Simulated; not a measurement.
System: RbBiS2, space group R-3m, 4 atoms in the primitive cell, relaxed with r2SCAN; a = 4.160 Å, c = 23.130 Å (hexagonal axes). Starting point: PBE, built-in PAW set, no spin polarisation, no spin-orbit coupling, 4×4×4 k mesh, 420 eV cutoff, fixed occupations. Many-body step: G0W0 with empty bands 344, screening cutoff 120 eV and frequency treatment contour deformation.

In PBE the smallest gap over these k points is 1.37 eV, with direct gaps of 1.76 eV at Z, 2.30 eV at Γ and 3.35 eV at (0.25, −0.50, −0.25).

> What does G0W0 give?

Over the k points that were corrected, the smallest gap goes from 1.37 eV in PBE ((0.25, −0.50, −0.25) to Z) to 1.99 eV in G0W0 ((0.25, −0.50, −0.25) to Z), a change of +0.62 eV (+45 %). Counted from the valence top, the lowest empty level moves by +0.62 eV at Z, +0.64 eV at Γ and +0.75 eV at (0.25, −0.50, −0.25); over the 12 points that were corrected the shifts run from +0.62 to +0.80 eV: a spread of 0.18 eV on a mean of 0.69 eV, so one scissor shift describes this level only roughly. The quasiparticle weight (renormalisation factor) lies between 0.72 and 0.78 for the top filled and first empty levels.

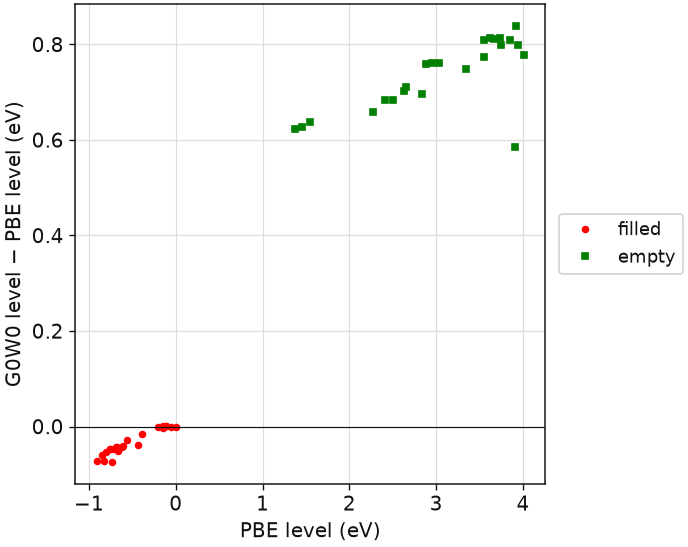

Change of each level from PBE to G0W0 against its PBE energy, both sets counted from their own valence top.

| k point | PBE direct gap (eV) | G0W0 direct gap (eV) |
| --- | --- | --- |
| Z | 1.76 | 2.40 |
| Γ | 2.30 | 2.98 |
| (0.25, −0.50, −0.25) | 3.35 | 4.10 |

The k mesh is coarse (spacing up to 0.44 Å⁻¹), so the values aren't converged. Spin-orbit coupling is left out, which matters for Bi. The cell comes from a database of computed structures, and whether it is the stable form of this composition wasn't checked. Bands, cutoffs and mesh are finite, so these values aren't at the basis limit.

The run behind this (4 atoms in its input) took 14 min of wall time on 2 threads of Arm Neoverse N1, with a peak memory of 0.95 GiB. The command was `dft run input.yaml --threads 2 --pin off --max-ram 2211MiB --backend cpu --events-out ev --progress --plain --runs-dir out`. The host was shared, and the program was a development build.
